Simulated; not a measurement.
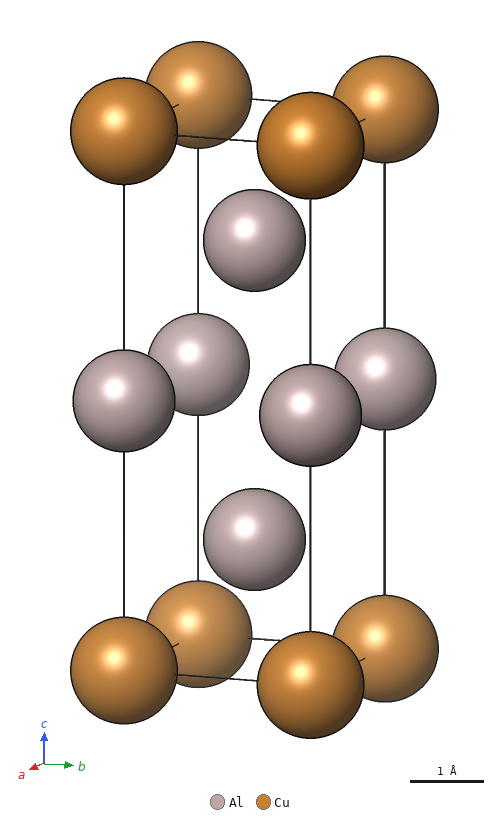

Spheres-only drawing of the structure, looking slightly off an axis. One conventional unit cell is outlined, and atoms on its boundary appear in each equivalent place. Cell: a = 2.77 Å, b = 2.77 Å, c = 7.59 Å, α = 90.00°, β = 90.00°, γ = 90.00°.

The starting point was a structure listed in the Materials Project. Earlier steps of the study may have refined or changed the cell and positions. It was run through an electronic-structure code as a DFT input.

**What is this?**

The stoichiometry is Al₃Cu. The atoms follow space group P4/mmm (No. 123); the Bravais lattice is primitive tetragonal. Cell content 3 Al, 1 Cu; Z = 1. The coordination shell of Cu holds eight Al and four Cu in a distorted cuboctahedral arrangement (about 2.6 Å to Al, 2.8 Å to Cu). Al takes two kinds of site: 1b with twelve Al in a cuboctahedral arrangement at about 2.8 to 2.9 Å; 2h with eight Al and four Cu in a distorted cuboctahedral arrangement (about 2.8 to 2.9 Å to Al, 2.6 Å to Cu).

Results below were computed with DFT r2SCAN, scalar-relativistic, plane waves, PAW; the settings were a kinetic-energy cutoff of 500 eV, k-points on a 16×16×6 grid, Gaussian smearing of 0.1 eV, no spin polarisation.

**Predict the gap.**

No gap: in this calculation bands cross the Fermi level.

**What net charge does each kind of atom have (Bader)?**

Al +0.02 to +0.64 e; Cu -1.30 e.

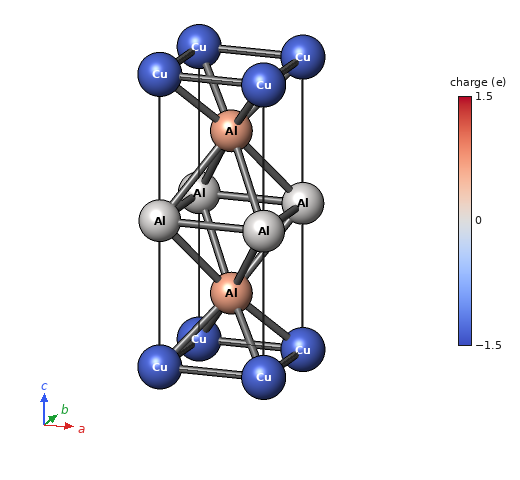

The atoms coloured by those charges. The run's cell of 4 atoms is drawn.

**Can this geometry be taken as optimised?**

Yes. All forces vanish to within 0.01 eV/Å. The pressure is 0.0 GPa, close to zero.

A run of the r2SCAN single point behind this (4 atoms in its input) took 52 s of wall time on one thread of AMD EPYC 9R45 (Zen 5), with a peak memory of 0.86 GiB. Launch command: `dft run input.yaml --threads 1 --pin off --max-ram 2560MiB --backend cpu --events-out ev --progress --plain --runs-dir out`. The host was shared, and the program was a development build.
